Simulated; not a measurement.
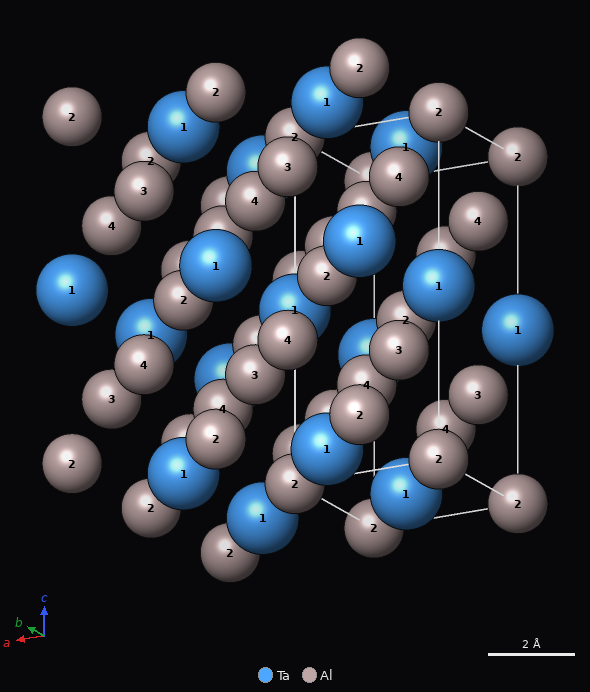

The starting point is a symmetric starting cell of TaAl$_{3}$. A spheres-only model of the conventional cell (2 times the calculation's cell), repeated 2 × 2 × 1 with one cell outlined, seen from a free direction. Lengths and directions refer to the drawn axes.

Theory: DFT PBEsol, scalar-relativistic, plane waves, PAW. (plane-wave cutoff 420 eV; k-point mesh 16 × 16 × 16; occupations gaussian; smearing width 0.1 eV; no spin polarisation)

Change: The cell is strained by +0.7 % along c and −0.8 % across it (volume −1.0 %), the atoms keeping their fractional coordinates. No relaxation follows. The starting cell wasn't computed here and needn't be at equilibrium, so the pressure needn't be due to the change alone.

Q: What is the effect?

A: Among the bonded contacts that change: Al–Al 2.716 → 2.693 Å, Al–Ta 2.716 → 2.693 Å. The space group stays I4/mmm (No. 139). The pressure is 0.0 GPa (not all of it need come from the change, since the unchanged cell can be under pressure at this level too). The principal stresses (compression positive) are −2.6 GPa along c and 1.3 GPa across it. All forces vanish by symmetry.

The PBEsol single point behind this (4 atoms in its input) took 17 s (wall time) on one thread (processor not recorded). The program was a development build.
